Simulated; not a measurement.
**AlAgO2: a relaxation**

Aim: relax the cell and atoms of AlAgO2.

Computed with an electronic-structure code (DFT PBE, scalar-relativistic, plane waves, PAW, unless a step's input says otherwise).

## 1. The structure to begin with

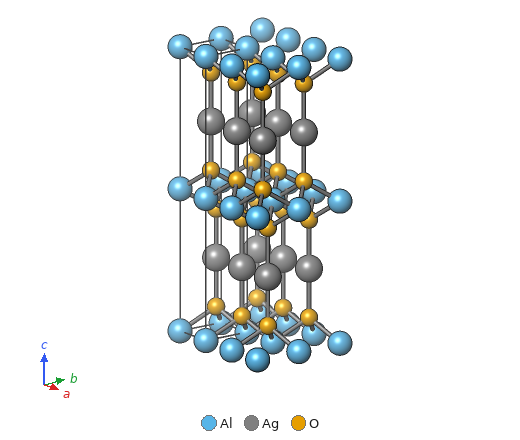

The starting structure, seen slightly off an axis (aluminium blue, silver grey, oxygen amber). 3×2×1 cells are drawn. Atoms on the faces are drawn again on the opposite ones.

Coordinates:

```xyz
8
Lattice="2.8779 0.0000 0.0000 -1.4389 2.4923 0.0000 0.0000 0.0000 12.2493" Properties=species:S:1:pos:R:3 pbc="T T T"
Al    0.0000    0.0000    0.0000
Al    0.0000    0.0000    6.1247
Ag    1.4389    0.8308    9.1870
Ag    0.0000    1.6615    3.0623
O     0.0000    1.6615    5.1714
O     1.4389    0.8308   11.2961
O     0.0000    1.6615    0.9533
O     1.4389    0.8308    7.0779
```

The structure comes from the Materials Project (structure only).

## 2. Quick check of gap, pressure and forces

input.yaml

```yaml
crystal:
  lattice:
    - [2.8778646936, 0.0, 0.0]
    - [-1.4389323468, 2.4923039333, 0.0]
    - [0.0, 0.0, 12.24930776]
  atoms:
    - { symbol: Al, position: [0.0, 0.0, 0.0] }
    - { symbol: Al, position: [0.0, 0.0, 0.5] }
    - { symbol: Ag, position: [0.66666667, 0.33333333, 0.75] }
    - { symbol: Ag, position: [0.33333333, 0.66666667, 0.25] }
    - { symbol: O, position: [0.33333333, 0.66666667, 0.42217883] }
    - { symbol: O, position: [0.66666667, 0.33333333, 0.92217883] }
    - { symbol: O, position: [0.33333333, 0.66666667, 0.07782117] }
    - { symbol: O, position: [0.66666667, 0.33333333, 0.57782117] }
basis:
  ecutwfc: 420
kpoints:
  mp_grid: { grid: [6, 6, 2] }
hamiltonian:
  xc: pbe
scf:
  occupations: { method: gaussian, width: 0.1 }
output:
  forces: true
  stress: true
  eigenvalues: true
```

On the command line:

```bash
$ dft run input.yaml --threads 4 --pin off --max-ram 9216MiB --backend cpu --events-out ev --progress --plain --runs-dir out
```

Log, cut to the lines that bear on the results:

```text
[...]
SCF converged after 6 iterations
Free energy (F): -18531.455762 eV
[...]
E sigma→0 (E₀):  -18531.455762 eV
Fermi energy:    11.775824 eV
[...]
--- Forces (eV/Å), atoms counted from 1 ---
  atom   1  Al    -0.00000000    -0.00000000     0.00000000
  atom   2  Al     0.00000000     0.00000000    -0.00000000
  atom   3  Ag    -0.00000000     0.00000000     0.00000000
  atom   4  Ag    -0.00000000    -0.00000000    -0.00000000
  atom   5  O      0.00000000     0.00000000    -0.15716657
  atom   6  O     -0.00000000    -0.00000000    -0.15716657
  atom   7  O     -0.00000000     0.00000000     0.15716657
  atom   8  O     -0.00000000    -0.00000000     0.15716657
[...]
--- Stress (GPa, compression-positive) ---
        6.131406       0.000000      -0.000000
        0.000000       6.131406      -0.000000
       -0.000000      -0.000000       5.929402
  P = ⅓ Tr σ = 6.0641 GPa (60.641 kbar)
--- Band table (eV; the first three rows and the last of 14) ---
[...]
```

Run time: 0.67 s. Hardware: 4 threads of Arm Neoverse V2, shared host; peak memory 0.4 GiB.

The probe gives pressure 6.1 GPa, largest force 0.16 eV/Å, gap on this mesh 1.55 eV. By this gap the next run takes a mesh of 12×12×4 and a smearing of 0.02 eV.

## 3. Relaxing cell and atoms

input.yaml, as its differences from that of step 2:

```diff
@@ -17,3 +17,3 @@
 kpoints:
-  mp_grid: { grid: [6, 6, 2] }
+  mp_grid: { grid: [12, 12, 4] }
 hamiltonian:
@@ -21,3 +21,3 @@
 scf:
-  occupations: { method: gaussian, width: 0.1 }
+  occupations: { method: gaussian, width: 0.02 }
 output:
@@ -26 +26,6 @@
   eigenvalues: true
+relax:
+  adjacent_minimum: "off"
+  f_tol: 0.005
+  max_steps: 80
+  cell: { stress_tol: 0.05 }
```

On the command line:

```bash
$ dft run input.yaml --threads 4 --pin off --max-ram 9216MiB --backend cpu --events-out ev --progress --plain --runs-dir out
```

Log:

```text
Warning: RAYON_NUM_THREADS=4 ignored (pool sized by the plan → 4); use --threads N
Engine: dft, aarch64-unknown-linux-gnu
Pseudopotentials: kind: paw
Pseudopotential: Al, paw, valence charge 3, recommended cutoff 420 eV (normal), Al.paw
Pseudopotential: Ag, paw, valence charge 19, recommended cutoff 420 eV (normal), Ag.paw
Pseudopotential: O, paw, valence charge 6, recommended cutoff 420 eV (normal), O.paw
Functional definition: PBE
  parameter kappa = 0.804
  parameter beta = 0.06672455060314922
  exchange = pbe_x(kappa = kappa, mu = beta*pi^2/3)
  correlation = pbe_c(beta = beta)
Crystal: 8 atoms, lattice volume = 87.858 Å³
Basis set: ecut = 420 eV, 1709 PW (Γ), exchange–correlation on 40×40×180 points (8 copies of the dense FFT grid, shifted against one another)
Bands: 42, of which v1, the nominal top of the filled ones, is band 34 counted from 1 (33 counted from 0)
Symmetry: 24 space group operations
Space group: P63/mmc (ITA 194), of the structure as read, at distance tolerance 4.4e-5 Å
k-points: 57 of 576
Non-local potential: Al, projectors of the file, l = 0: 2, l = 1: 2, l = 2: 1
Non-local potential: Ag, projectors of the file, l = 0: 3, l = 1: 2, l = 2: 2, l = 3: 1
Non-local potential: O, projectors of the file, l = 0: 2, l = 1: 2, l = 2: 1
PAW form: soft (Blöchl's): semilocal exchange-correlation on the pseudo side does not see the compensation charge
PAW one-centre angular grid: Al, 110 points (default); XC on 64 Gauss nodes
PAW one-centre angular grid: Ag, 590 points (default); XC on 64 Gauss nodes
PAW one-centre angular grid: O, 110 points (default); XC on 64 Gauss nodes
Initial density: superposition of atomic densities (neutral atoms: chi_scale 0, normalization atom), corrected by the library's trained network
Initial wavefunctions: pseudopotential atomic-orbital guess
Functional: x = pbe(κ = 0.804, μ = 0.2195149727645171), c = pbe(β = 0.06672455060314922)
SCF iter   1: F=—  HF=-18531.456847 eV  |F-HF|=—  |Δ(HF+E_count)|=         —  Δρ=1.40e-3  dr2=1.24e-3  ethr=1.77e-3  ⟨swp⟩=7.1  Hψ=10018  notcnv=0  defer=4
preconditioner: auto → Resta (q_TF=auto, 2.614 Å⁻¹)  ε∞=5.4  [insulator: Δε(μ)=1.547 eV  Ē_g=13.652 eV  σ=0.020 eV  W_gap=1.00  n_scr=28 (ndim 8)  ℏωp=28.6 eV  f_vac=0.000  D(μ)=0.00/eV (n_scr^D=0)  ε∞_Penn≈5.4]
SCF iter   2: F=—  HF=-18531.458053 eV  |F-HF|=—  |Δ(HF+E_count)|=   1.21e-3  Δρ=7.42e-4  dr2=3.76e-4  ethr=1.83e-6  ⟨swp⟩=2.1  Hψ=4534  notcnv=0  defer=97
SCF iter   3: F=—  HF=-18531.458397 eV  |F-HF|=—  |Δ(HF+E_count)|=   3.44e-4  Δρ=1.52e-4  dr2=2.92e-5  ethr=5.53e-7  ⟨swp⟩=2.0  Hψ=3456  notcnv=0  defer=97
SCF iter   4: F=—  HF=-18531.458496 eV  |F-HF|=—  |Δ(HF+E_count)|=   9.86e-5  Δρ=6.00e-5  dr2=3.91e-6  ethr=4.30e-8  ⟨swp⟩=2.0  Hψ=3517  notcnv=0  defer=97
SCF iter   5: F=—  HF=-18531.458495 eV  |F-HF|=—  |Δ(HF+E_count)|=   4.26e-7  Δρ=2.01e-5  dr2=3.38e-7  ethr=5.75e-9  ⟨swp⟩=2.1  Hψ=3503  notcnv=0  defer=97
SCF iter   6: F=-18531.458495 eV  HF=-18531.458495 eV  |F-HF|=8.41e-9  |Δ(HF+E_count)|=   7.25e-8  Δρ=5.35e-6  dr2=2.35e-8  ethr=1.47e-10  ⟨swp⟩=8.8  Hψ=9570  notcnv=0
SCF 1 converged in 6 iterations: F = -18531.458495 eV  dr2 = 2.35e-8
relax step   1: F+E_penalty+E_count = -18531.45849539 eV  Δ(F+E_penalty+E_count) = +0.000e0 eV  max|allowed force component| = 1.651e-1 eV/Å  Δτ_max = 0.0000 Å  P = +6.023 GPa  Ω = 87.858 Å³  (6 SCF iters, dr2 threshold 1.00e-7 eV, accepted)
Crystal: 8 atoms, lattice volume = 89.706 Å³
Basis set: ecut = 420 eV, 1733 PW (Γ), exchange–correlation on 40×40×180 points (8 copies of the dense FFT grid, shifted against one another)
Initial density: handed on by an earlier stage of this run
Initial wavefunctions: those handed on with the density
iter 1 solved again at ethr=6.83e-6 eV; its pass at ethr=3.10e-3 eV (dr2=4.65e-3 eV) is discarded
SCF iter   1: F=—  HF=-18531.496607 eV  |F-HF|=—  |Δ(HF+E_count)|=         —  Δρ=2.64e-3  dr2=4.60e-3  ethr=6.83e-6  ⟨swp⟩=2.5  Hψ=10876  notcnv=0
preconditioner: auto → Resta (q_TF=auto, 2.605 Å⁻¹)  ε∞=5.4  [insulator: Δε(μ)=1.481 eV  Ē_g=13.441 eV  σ=0.020 eV  W_gap=1.00  n_scr=28 (ndim 8)  ℏωp=28.3 eV  f_vac=0.000  D(μ)=0.00/eV (n_scr^D=0)  ε∞_Penn≈5.4]
SCF iter   2: F=—  HF=-18531.495426 eV  |F-HF|=—  |Δ(HF+E_count)|=   1.18e-3  Δρ=1.04e-3  dr2=8.45e-4  ethr=6.76e-6  ⟨swp⟩=2.2  Hψ=3803  notcnv=0
SCF iter   3: F=—  HF=-18531.495249 eV  |F-HF|=—  |Δ(HF+E_count)|=   1.77e-4  Δρ=2.75e-4  dr2=9.09e-5  ethr=1.24e-6  ⟨swp⟩=2.1  Hψ=3651  notcnv=0
SCF iter   4: F=—  HF=-18531.495315 eV  |F-HF|=—  |Δ(HF+E_count)|=   6.60e-5  Δρ=5.92e-5  dr2=6.07e-6  ethr=1.34e-7  ⟨swp⟩=2.7  Hψ=3922  notcnv=0
iter 5 did not close the SCF: its close was put off for the readings that it lacked (scf_convergence_deferred on its scf_iter line)
SCF iter   5: F=-18531.495315 eV  HF=-18531.495315 eV  |F-HF|=2.27e-7  |Δ(HF+E_count)|=   3.63e-8  Δρ=2.26e-5  dr2=3.80e-7  ethr=8.93e-9  ⟨swp⟩=2.0  Hψ=3561  notcnv=0
SCF iter   6: F=-18531.495315 eV  HF=-18531.495315 eV  |F-HF|=2.18e-8  |Δ(HF+E_count)|=   8.23e-8  Δρ=6.67e-6  dr2=4.13e-8  ethr=5.59e-10  ⟨swp⟩=2.6  Hψ=9093  notcnv=0
SCF 2 converged in 6 iterations: F = -18531.495315 eV  dr2 = 4.13e-8
relax step   2: F+E_penalty+E_count = -18531.49531502 eV  Δ(F+E_penalty+E_count) = -3.682e-2 eV  max|allowed force component| = 2.275e-1 eV/Å  Δτ_max = 0.0067 Å  P = +2.481 GPa  Ω = 89.706 Å³  energy of the carried Pulay correction = -6.808e-3 eV  (6 SCF iters, dr2 threshold 8.00e-7 eV, accepted)
Crystal: 8 atoms, lattice volume = 90.821 Å³
Basis set: ecut = 420 eV, 1769 PW (Γ), exchange–correlation on 40×40×180 points (8 copies of the dense FFT grid, shifted against one another)
iter 1 solved again at ethr=3.18e-6 eV; its pass at ethr=3.10e-3 eV (dr2=2.16e-3 eV) is discarded
SCF iter   1: F=—  HF=-18531.503376 eV  |F-HF|=—  |Δ(HF+E_count)|=         —  Δρ=1.81e-3  dr2=2.14e-3  ethr=3.18e-6  ⟨swp⟩=2.6  Hψ=10761  notcnv=0
preconditioner: auto → Resta (q_TF=auto, 2.600 Å⁻¹)  ε∞=5.4  [insulator: Δε(μ)=1.441 eV  Ē_g=13.325 eV  σ=0.020 eV  W_gap=1.00  n_scr=28 (ndim 8)  ℏωp=28.1 eV  f_vac=0.000  D(μ)=0.00/eV (n_scr^D=0)  ε∞_Penn≈5.4]
SCF iter   2: F=—  HF=-18531.502817 eV  |F-HF|=—  |Δ(HF+E_count)|=   5.60e-4  Δρ=7.38e-4  dr2=4.25e-4  ethr=3.15e-6  ⟨swp⟩=2.3  Hψ=3621  notcnv=0
SCF iter   3: F=—  HF=-18531.502793 eV  |F-HF|=—  |Δ(HF+E_count)|=   2.32e-5  Δρ=1.86e-4  dr2=4.93e-5  ethr=6.25e-7  ⟨swp⟩=2.1  Hψ=3670  notcnv=0
SCF iter   4: F=—  HF=-18531.502794 eV  |F-HF|=—  |Δ(HF+E_count)|=   7.10e-7  Δρ=4.04e-5  dr2=3.42e-6  ethr=7.25e-8  ⟨swp⟩=2.0  Hψ=3876  notcnv=0
iter 5 did not close the SCF: its close was put off for the readings that it lacked (scf_convergence_deferred on its scf_iter line)
SCF iter   5: F=-18531.502794 eV  HF=-18531.502794 eV  |F-HF|=3.55e-8  |Δ(HF+E_count)|=   9.02e-8  Δρ=8.94e-6  dr2=8.22e-8  ethr=5.03e-9  ⟨swp⟩=2.2  Hψ=3537  notcnv=0
SCF iter   6: F=-18531.502794 eV  HF=-18531.502794 eV  |F-HF|=8.19e-9  |Δ(HF+E_count)|=   3.94e-9  Δρ=4.28e-6  dr2=1.11e-8  ethr=1.21e-10  ⟨swp⟩=2.2  Hψ=6898  notcnv=0
SCF 3 converged in 6 iterations: F = -18531.502794 eV  dr2 = 1.11e-8
relax step   3: F+E_penalty+E_count = -18531.50279409 eV  Δ(F+E_penalty+E_count) = -7.479e-3 eV  max|allowed force component| = 3.233e-2 eV/Å  Δτ_max = 0.0050 Å  P = +0.117 GPa  Ω = 90.821 Å³  energy of the carried Pulay correction = -1.085e-2 eV  (6 SCF iters, dr2 threshold 8.00e-7 eV, accepted)
[... 13 lines left out ...]
relax step   4: F+E_penalty+E_count = -18531.50272000 eV  Δ(F+E_penalty+E_count) = +7.408e-5 eV  max|allowed force component| = 6.331e-3 eV/Å  Δτ_max = 0.0007 Å  P = -0.011 GPa  Ω = 90.892 Å³  energy of the carried Pulay correction = -1.110e-2 eV  (6 SCF iters, dr2 threshold 1.71e-7 eV, accepted)
[... 12 lines left out ...]
relax step   5: F+E_penalty+E_count = -18531.50275354 eV  Δ(F+E_penalty+E_count) = -3.354e-5 eV  max|allowed force component| = 1.997e-5 eV/Å  Δτ_max = 0.0002 Å  P = -0.000 GPa  Ω = 90.884 Å³  energy of the carried Pulay correction = -1.107e-2 eV  (6 SCF iters, dr2 threshold 6.88e-9 eV, accepted)
[... 9 lines left out ...]
relax step   6: F+E_penalty+E_count = -18531.51606693 eV  Δ(F+E_penalty+E_count) = -1.331e-2 eV  max|allowed force component| = 3.382e-4 eV/Å  Δτ_max = 0.0000 Å  P = +0.244 GPa  Ω = 90.884 Å³  stress off target by 2.61e-1 GPa  SCF on the basis re-selected at this cell (its energy is not comparable with the rows above)  (6 SCF iters)
[... 13 lines left out ...]
relax step   7: F+E_penalty+E_count = -18531.51567703 eV  Δ(F+E_penalty+E_count) = +3.899e-4 eV  max|allowed force component| = 1.913e-4 eV/Å  Δτ_max = 0.0003 Å  P = +0.010 GPa  Ω = 91.023 Å³  energy of the carried Pulay correction = -5.034e-4 eV  (6 SCF iters, dr2 threshold 1.70e-7 eV, accepted)
iter 1 solved again at ethr=5.44e-8 eV; its pass at ethr=3.10e-3 eV (dr2=3.70e-5 eV) is discarded
SCF iter   1: F=—  HF=-18531.516105 eV  |F-HF|=—  |Δ(HF+E_count)|=         —  Δρ=6.99e-5  dr2=1.31e-7  ethr=5.44e-8  ⟨swp⟩=3.1  Hψ=16379  notcnv=0
SCF iter   2: F=—  HF=-18531.516207 eV  |F-HF|=—  |Δ(HF+E_count)|=   1.02e-4  Δρ=3.55e-5  dr2=3.36e-8  ethr=1.92e-10  ⟨swp⟩=3.0  Hψ=4600  notcnv=0
SCF iter   3: F=—  HF=-18531.516216 eV  |F-HF|=—  |Δ(HF+E_count)|=   9.40e-6  Δρ=8.46e-6  dr2=2.57e-9  ethr=4.95e-11  ⟨swp⟩=2.1  Hψ=3552  notcnv=0
iter 4 did not close the SCF: its close was put off for the readings that it lacked (scf_convergence_deferred on its scf_iter line)
SCF iter   4: F=-18531.516217 eV  HF=-18531.516217 eV  |F-HF|=3.94e-9  |Δ(HF+E_count)|=   5.59e-7  Δρ=8.03e-7  dr2=6.34e-11  ethr=3.78e-12  ⟨swp⟩=2.7  Hψ=3848  notcnv=0
iter 5 did not close the SCF: its close was put off for the readings that it lacked (scf_convergence_deferred on its scf_iter line)
SCF iter   5: F=-18531.516217 eV  HF=-18531.516217 eV  |F-HF|=1.46e-11  |Δ(HF+E_count)|=   3.95e-9  Δρ=1.61e-7  dr2=7.46e-12  ethr=1.00e-12  ⟨swp⟩=1.0  Hψ=2394  notcnv=0
iter 6 did not close the SCF: its close was put off for the readings that it lacked (scf_convergence_deferred on its scf_iter line)
SCF iter   6: F=-18531.516217 eV  HF=-18531.516217 eV  |F-HF|=1.09e-11  |Δ(HF+E_count)|=  7.28e-12  Δρ=4.10e-8  dr2=6.49e-13  ethr=1.00e-12  ⟨swp⟩=1.0  Hψ=2394  notcnv=0
iter 7 did not close the SCF: its close was put off for the readings that it lacked (scf_convergence_deferred on its scf_iter line)
SCF iter   7: F=-18531.516217 eV  HF=-18531.516217 eV  |F-HF|=3.64e-12  |Δ(HF+E_count)|=  7.28e-12  Δρ=8.93e-9  dr2=4.86e-14  ethr=1.00e-12  ⟨swp⟩=1.0  Hψ=2394  notcnv=0
SCF iter   8: F=-18531.516217 eV  HF=-18531.516217 eV  |F-HF|=0.00e0  |Δ(HF+E_count)|=  7.28e-12  Δρ=1.17e-9  dr2=1.21e-15  ethr=1.00e-12  ⟨swp⟩=1.0  Hψ=5016  notcnv=0
SCF 8 converged in 8 iterations: F = -18531.516217 eV  dr2 = 1.21e-15
relax step   8: F+E_penalty+E_count = -18531.51621670 eV  Δ(F+E_penalty+E_count) = -5.397e-4 eV  max|allowed force component| = 1.717e-4 eV/Å  Δτ_max = 0.0000 Å  P = +0.014 GPa  Ω = 91.023 Å³  stress off target by 1.67e-2 GPa  SCF on the basis re-selected at this cell (its energy is not comparable with the rows above)  (8 SCF iters)
basis re-selected at this cell: Δ(F+E_penalty+E_count) = -5.397e-4 eV, ΔP = +0.004 GPa vs the last step (what re-selecting the basis moved, of the pressure what is left beyond the Pulay correction that the steps carried, after the strain that the cell walked since its last selection, with what the two solves' SCF thresholds leave and, on support functions, any second-order correction that the steps lacked; it is no measure of the basis error at this ecutwfc). This SCF's stress stands 1.67e-2 GPa from its target on what of the cell is left free (relax.cell.stress_tol is 5.00e-2 GPa) and its largest allowed force component is 1.72e-4 eV/Å (relax.f_tol is 5.00e-3 eV/Å): within both
SCF converged after 8 iterations
Free energy (F): -18531.516217 eV
Harris-Foulkes:  -18531.516217 eV  (|F-HF|=0.00e0)
Internal energy: -18531.516217 eV  (E = F + TS)
E sigma→0 (E₀):  -18531.516217 eV
Fermi energy:    11.110566 eV
--- Per-component energies (eV) ---
  E_band       = -598.080328
  E_kinetic    = 1815.109436
  E_local      = -7365.492910  (includes V_loc(G=0)·N_el)
  E_nonlocal   = 372.051203
  E_hartree    = 3232.178431
  E_xc         = -747.363530
  E_vxc        = -908.539862  (∫ρ·V_xc dr)
  E_paw        = -9372.892588  (= ΣΔE_a)
  E_vpaw       = -975.575559  (= ΣTr[D̂ρ^β])
  E_aug_tail   = 0.010502  (compensation charges beyond the density's cutoff)
  E_ewald      = -6465.116762
  E_smearing   = -0.000000  (= −TS)
  E_closure    = 0.000000  (closes the sum)
  Σ components = -18531.516217   (vs F -18531.516217, Δ=0.00e0)
--- Forces (eV/Å), atoms counted from 1 ---
  atom   1  Al    -0.00000000     0.00000000     0.00000000
  atom   2  Al    -0.00000000    -0.00000000     0.00000000
  atom   3  Ag     0.00000000     0.00000000    -0.00000000
  atom   4  Ag    -0.00000000    -0.00000000     0.00000000
  atom   5  O      0.00000000     0.00000000     0.00017170
  atom   6  O     -0.00000000    -0.00000000     0.00017170
  atom   7  O      0.00000000     0.00000000    -0.00017170
  atom   8  O     -0.00000000    -0.00000000    -0.00017170
  max |Σ_I F_I| component: 2.77e-17 eV/Å
--- Stress (GPa, compression-positive) ---
        0.016696       0.000000      -0.000000
       -0.000000       0.016696      -0.000000
       -0.000000      -0.000000       0.008885
  P = ⅓ Tr σ = 0.0141 GPa (0.141 kbar)
--- Band table (eV; the first three rows and the last of 57) ---
  k-point 0: bands = ["-80.3362", "-80.3362", "-43.8296", "-43.8296", "-43.7723", "-43.7723", "-43.7723", "-43.7723", "-9.1250", "-9.0503", "-7.2280", "-7.0909", "3.6753", "4.9284", "5.5043", "5.5185", "5.9844", "7.0185", "7.0185", "7.0186", "7.0186", "7.3138", "7.3138", "7.5723", "7.5723", "7.9467", "8.0507", "8.0507", "8.8045", "8.8045", "8.8996", "8.8996", "9.4091", "9.4091", "11.8345", "13.5933", "14.8408", "16.5867", "17.6270", "18.1726", "20.7640", "21.0732"]
  k-point 1: bands = ["-80.3362", "-80.3362", "-43.8296", "-43.8296", "-43.7723", "-43.7723", "-43.7723", "-43.7723", "-9.1146", "-9.0618", "-7.2075", "-7.1106", "3.7901", "4.5907", "5.5131", "5.5180", "6.3968", "7.0185", "7.0185", "7.0185", "7.0185", "7.3395", "7.3395", "7.5124", "7.5124", "7.6948", "8.1481", "8.1481", "8.6006", "8.6006", "9.0797", "9.0797", "9.3696", "9.3696", "12.0636", "13.2303", "15.1995", "16.3481", "17.7354", "18.1047", "20.8322", "21.0492"]
  k-point 2: bands = ["-80.3362", "-80.3362", "-43.8296", "-43.8296", "-43.7723", "-43.7723", "-43.7723", "-43.7723", "-9.0888", "-9.0888", "-7.1586", "-7.1586", "4.1169", "4.1169", "5.5165", "5.5165", "7.0185", "7.0185", "7.0185", "7.0185", "7.0926", "7.0926", "7.4122", "7.4122", "7.4122", "7.4122", "8.3572", "8.3572", "8.3572", "8.3572", "9.2552", "9.2552", "9.2552", "9.2552", "12.6065", "12.6065", "15.8113", "15.8113", "17.9345", "17.9345", "20.9623", "20.9623"]
  k-point 56: bands = ["-80.3250", "-80.3250", "-43.8509", "-43.8509", "-43.8508", "-43.8508", "-43.8151", "-43.8151", "-7.1861", "-7.1861", "-7.0873", "-7.0873", "4.3636", "4.3636", "4.4842", "4.4842", "5.1702", "5.1702", "6.1378", "6.1378", "6.1946", "6.1946", "7.1161", "7.1161", "7.2072", "7.2072", "7.9361", "7.9361", "8.0178", "8.0178", "8.2611", "8.2611", "10.3373", "10.3373", "16.9528", "16.9528", "17.0971", "17.0971", "19.2066", "19.2066", "20.8504", "20.8504"]
--- Relaxed structure (6 steps of the walk, 6 accepted, 2 SCFs on fresh bases) ---
  F+E_penalty+E_count = -18531.51621670 eV   max|allowed force component| = 1.717e-4 eV/Å   (the final SCF, on the basis selected at the relaxed cell)
  cell:  # Å, volume = 91.0229 Å³
    - [2.916969325893298, 4.654574486507246e-33, -3.116902557928959e-34]
    - [-1.458484662946649, 2.5261695382835656, 1.0152743776959087e-18]
    - [-1.3266745575287652e-33, 4.989924441816843e-18, 12.352534748031696]
  atoms:
    - { symbol: Al, position: [-7.254263800501337e-35, -1.8211966282757188e-35, -1.880865157176602e-20] }
    - { symbol: Al, position: [0.0, 1.925929944387236e-34, 0.49999999999999994] }
    - { symbol: Ag, position: [0.6666666666666667, 0.33333333333333337, 0.75] }
    - { symbol: Ag, position: [0.33333333333333337, 0.6666666666666667, 0.24999999999999997] }
    - { symbol: O, position: [0.33333333333333337, 0.6666666666666667, 0.4222621503203268] }
    - { symbol: O, position: [0.6666666666666667, 0.33333333333333337, 0.9222621503203268] }
    - { symbol: O, position: [0.33333333333333337, 0.6666666666666667, 0.07773784967967311] }
    - { symbol: O, position: [0.6666666666666667, 0.33333333333333337, 0.5777378496796731] }
```

It took 19 s on 4 threads of Arm Neoverse V2, shared host; peak memory 0.53 GiB.

Step by step:

| step | E - E(step 1) (eV/cell) | largest force component (eV/Å) | pressure (GPa) | volume (Å³) |
| --- | --- | --- | --- | --- |
| 1 | 0.0000 | 0.1651 | 6.02 | 87.86 |
| 2 | -0.0368 | 0.2275 | 2.48 | 89.71 |
| 3 | -0.0443 | 0.0323 | 0.12 | 90.82 |
| 4 | -0.0442 | 0.0063 | -0.01 | 90.89 |
| 5 | -0.0443 | 0.0000 | 0.00 | 90.88 |
| 6 | -0.0576 | 0.0003 | 0.24 | 90.88 |
| 7 | -0.0572 | 0.0002 | 0.01 | 91.02 |
| 8 | -0.0577 | 0.0002 | 0.01 | 91.02 |

Step 1 is the start. Steps 6, 8 each repeat the geometry before them on a plane-wave basis chosen anew, so the energy can jump there without any move.

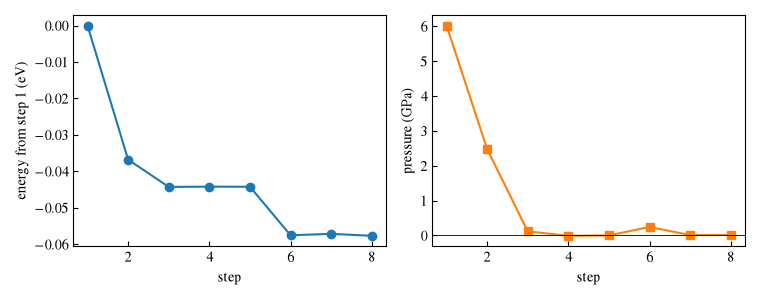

Energy and pressure along the relaxation.

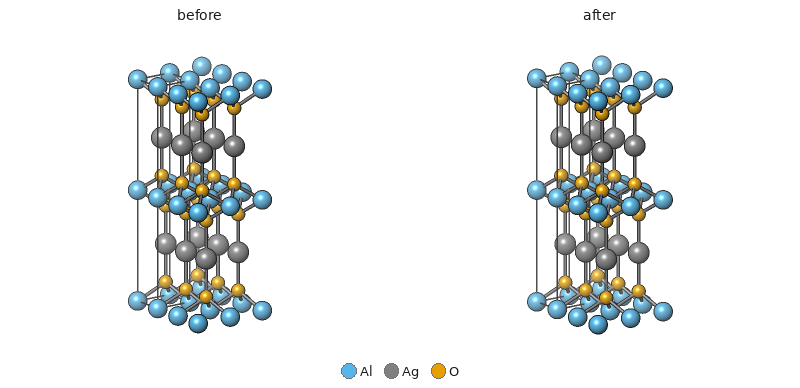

Before and after, at one scale.

|  | before | after | change |
| --- | --- | --- | --- |
| a (Å) | 2.878 | 2.917 | +1.4 % |
| b (Å) | 2.878 | 2.917 | +1.4 % |
| c (Å) | 12.249 | 12.353 | +0.8 % |
| volume (Å³/atom) | 10.98 | 11.38 | +3.6 % |
| shortest distance (Å) | 1.916 | 1.939 | +1.2 % |
| space group (0.01 Å) | P6_3/mmc | P6_3/mmc | same |

Forces and stress were held to the start's 24 operations: a distortion of lower symmetry was not tested.

[end of part 1 of 2]
